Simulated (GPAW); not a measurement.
# SnO2 (Cassiterite) (P4_2/mnm) in GPAW: a run that goes wrong, beside a sound one

A flawed run on SnO2 (Cassiterite) and a sound one for comparison.

Program: GPAW 26.7.0. These are calculated values, not measurements. Logs are shortened: lines on timing, memory, paths and dates and some standing lists are left out, and cuts for length are marked. The log counts tension as positive stress, the text compression.

## Step 1: Starting point

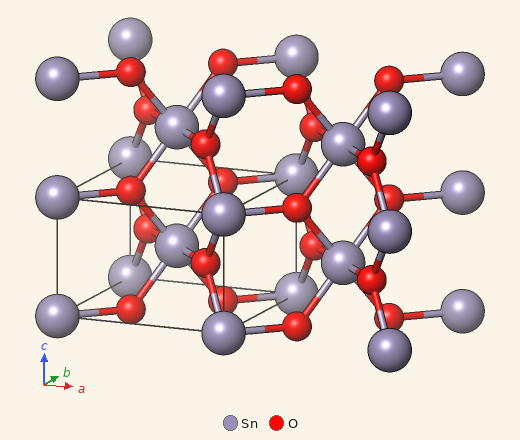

The structure, seen slightly off an axis (tin purple, oxygen red).

## Step 2: A run with an altered input

Input file run.py:

```python
from ase.dft.bandgap import bandgap
from ase.io import read, write
from ase.units import GPa
from gpaw import GPAW, PW

atoms = read('POSCAR')

calc = GPAW(mode=PW(800),
            xc='PBE',
            kpts=(6, 6),
            occupations={'name': 'fermi-dirac', 'width': 0.05},
            nbands=43,
            convergence={'density': 1e-05, 'energy': 1e-05},
            maxiter=100,
            txt='gpaw.txt')
atoms.calc = calc
energy = atoms.get_potential_energy()
forces = atoms.get_forces()
stress = atoms.get_stress()
calc.write('gs.gpw')
write('result.traj', atoms)
print(f'Energy: {energy:.6f} eV')
print('Forces (eV/A):')
print(forces.round(4))
print('Stress (GPa):', (stress / GPa).round(3))
print('Fermi level:', round(calc.get_fermi_level(), 4), 'eV')
print(f'Gap: {bandgap(calc)[0]:.4f} eV, direct: {bandgap(calc, direct=True)[0]:.4f} eV')
```

Input file POSCAR:

```
SnO2
1.0
    4.7380000000      0.0000000000      0.0000000000
    0.0000000000      4.7380000000      0.0000000000
    0.0000000000      0.0000000000      3.1865000000
Sn O
2 4
Direct
    0.5000000000      0.5000000000      0.5000000000
    0.0000000000      0.0000000000      0.0000000000
    0.8071000000      0.1929000000      0.5000000000
    0.6929000000      0.6929000000      0.0000000000
    0.1929000000      0.8071000000      0.5000000000
    0.3071000000      0.3071000000      0.0000000000
```

Potentials or basis: GPAW PAW data sets (gpaw-data 1.2.1), pw.

Command:

```
$ OMP_NUM_THREADS=1 python run.py
```

gpaw.txt:

```text
__  _  _
 | _ |_)|_||  |
 |__||  | ||/\| - 26.7.0

Input parameters:
  mode=PW(ecut=800.0),
  convergence={'density': 1e-05, 'energy': 1e-05},
  kpts=MonkhorstPack(size=array([6, 6])),
  maxiter=100,
  nbands=43,
  occupations=Occupations(name='fermi-dirac', width=0.05),
  xc=XC(name='PBE')
```

On the terminal:

```text
ValueError: axes don't match array
```

stdout:

```text
ValueError: axes don't match array
```

It took 1.3 s on 1 thread of AMD EPYC 7R43 (Zen 3), shared host; peak memory 0.1 GiB.

The program refused the input. The fault, put in on purpose: k mesh with two numbers (kpts = [6, 6]).

## Step 3: Single point, PBE

Edit run.py of step 2 so:

```diff
@@ -9,7 +9,7 @@
             xc='PBE',
-            kpts=(6, 6),
-            occupations={'name': 'fermi-dirac', 'width': 0.05},
+            kpts={'size': (6, 6, 8), 'gamma': True},
+            occupations={'name': 'methfessel-paxton', 'order': 0, 'width': 0.05},
             nbands=43,
             convergence={'density': 1e-05, 'energy': 1e-05},
-            maxiter=100,
+            maxiter=150,
             txt='gpaw.txt')
```

POSCAR is that of step 2.

Potentials or basis: GPAW PAW data sets (gpaw-data 1.2.1), pw.

Command:

```
$ OMP_NUM_THREADS=1 python run.py
```

Wall time 3.1 min (1 thread of Arm Neoverse V1, shared host); peak memory 0.39 GiB.

It converged, with:

```
Free energy            : -38.7718 eV
Pressure               : 9.6 GPa
Largest force          : 0.254 eV/Å
Band gap on the k mesh : 1.31 eV, direct
```

Forces in eV/Å, atoms in the order of the input:
```
Sn   0.000  0.000  0.000
Sn   0.000  0.000  0.000
O   -0.180  0.180  0.000
O    0.180  0.180  0.000
O    0.180 -0.180  0.000
O   -0.180 -0.180  0.000
```

Stress tensor (GPa, compression positive):
```
 8.80  0.00  0.00
 0.00  8.80  0.00
 0.00  0.00 11.22
```

Levels at points of the mesh, in eV from the valence-band top:
```csv
k point,band 23,band 24,band 25,band 26,band 27,band 28,band 29,band 30
"(0.00, 0.00, 0.00)",-1.21,-0.77,-0.77,0.00,1.31,6.18,6.37,6.37
"(0.00, 0.00, 0.50)",-1.65,-1.65,-1.25,-1.25,6.26,6.26,9.81,9.81
"(0.50, 0.00, 0.00)",-1.17,-1.17,-0.63,-0.63,4.47,4.47,7.11,7.11
"(0.50, 0.00, 0.50)",-1.10,-1.10,-0.68,-0.68,6.53,6.53,8.10,8.10
"(0.50, 0.50, 0.00)",-1.29,-1.29,-0.90,-0.90,4.87,4.87,7.55,7.55
"(0.50, 0.50, 0.50)",-0.97,-0.97,-0.83,-0.83,4.96,4.96,8.91,8.91
```

Caveat: spin-orbit coupling is left out, which moves the levels of the heavy elements.
